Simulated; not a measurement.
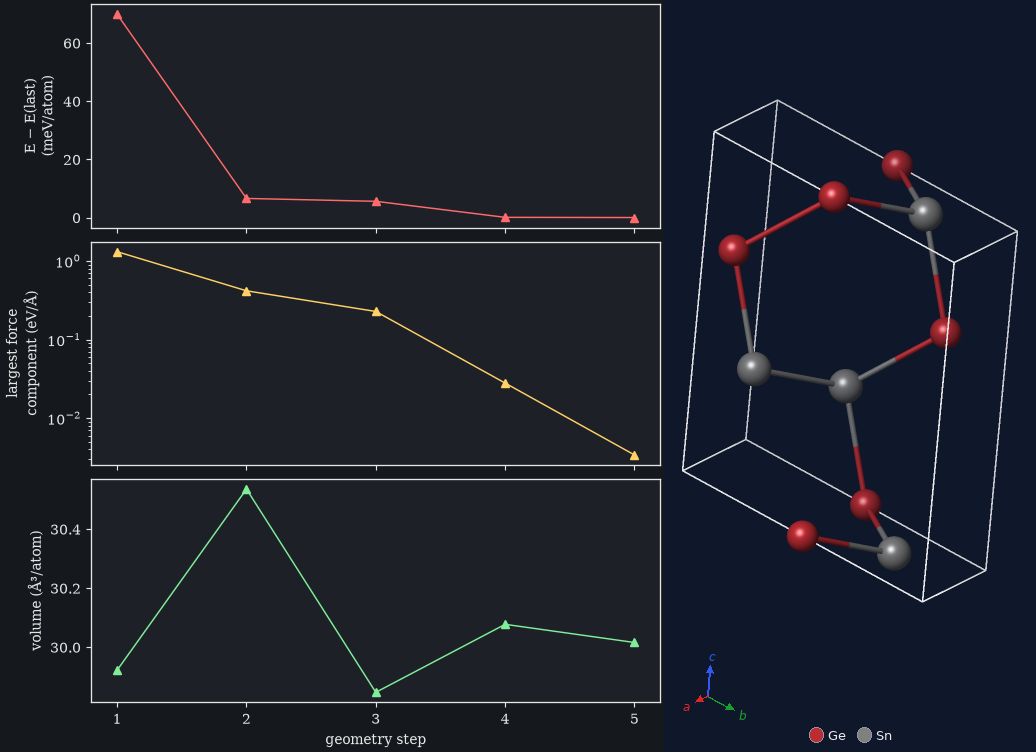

Beside the plot: the structure at the start.

History of a geometry optimisation. Atoms and cell relax. A closing SCF on a freshly chosen basis isn't drawn.

```
crystal:
  lattice:
    - [0.0, 3.1045330542, -3.1045330542]
    - [-6.2090661084, 0.0, 0.0]
    - [3.1045330542, 3.1045330542, 6.2090661084]
  atoms:
    - { symbol: Ge, position: [0.3333333333, 0.8333333333, 0.6666666667] }
    - { symbol: Ge, position: [1.0, 0.5, 1.0] }
    - { symbol: Sn, position: [0.6666666667, 0.1666666667, 0.3333333333] }
    - { symbol: Sn, position: [0.5, 0.75, 0.0] }
    - { symbol: Sn, position: [0.1666666667, 0.4166666667, 0.3333333333] }
    - { symbol: Ge, position: [0.8333333333, 0.0833333333, 0.6666666667] }
basis:
  ecutwfc: 420
kpoints:
  mp_grid: { grid: [8, 8, 8] }
hamiltonian:
  xc: pbe
scf:
  occupations: { method: gaussian, width: 0.1 }
output:
  forces: true
  stress: true
  eigenvalues: true
relax:
  adjacent_minimum: "off"
  f_tol: 0.015
  max_steps: 60
  cell: { stress_tol: 0.15 }
```

Run as:
```bash
dft run input.yaml --threads 1 --pin off --max-ram 2560MiB --backend cpu --events-out ev --progress --plain --runs-dir out
```

### How did it end, and what did it gain?

The optimisation met its thresholds at geometry 5, counting the start as the first. The energy fell by about 70 meV/atom from the first step to the last. The largest force component goes from about 1.3 eV/Å at the start to 3 × 10⁻³ eV/Å at the end.

### What happens to the cell?

The volume grows from 29.92 to 30.02 Å³ per atom (+0.3 %), overshooting to 30.54 at step 2. The start was compressed.

The PBE cell relaxation behind this (6 atoms in its input) took 6.6 min (wall time) on one thread of Intel Xeon 6975P-C (Granite Rapids), with a peak memory of 1.2 GiB. The host was shared, so the time is rough. The program was a development build.
